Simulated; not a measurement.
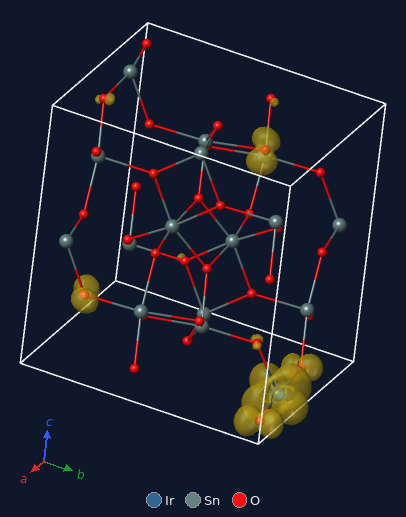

Figure 1: Sn₁₅IrO₃₂ (cell with a defect). Isosurface of the magnetisation density (up minus down) at +0.02 e/Å³ (yellow), seen slightly off an axis. Sticks mark near contacts.

Spin-polarised.

Computed with DFT PBE, scalar-relativistic, plane waves, PAW.

The density is the valence pseudo-density of a PAW calculation; it isn't the true density close to the nuclei.

**Where is the spin, and how is it ordered?**

The spin density sits on Ir: +0.4 μB in one cell of 48 atoms, with smaller moments on other sites: O (up to +0.08 μB): with much of the spin spread outside that site. The cell of the calculation (48 atoms) carries 1.0 μB of net spin moment.

The PBE relaxation behind this (48 atoms in its input) needed 5.4 min on 4 threads of Intel Xeon Platinum 8488C (Sapphire Rapids), with a peak memory of 3.4 GiB. The host was shared with other jobs. The program was a development build.
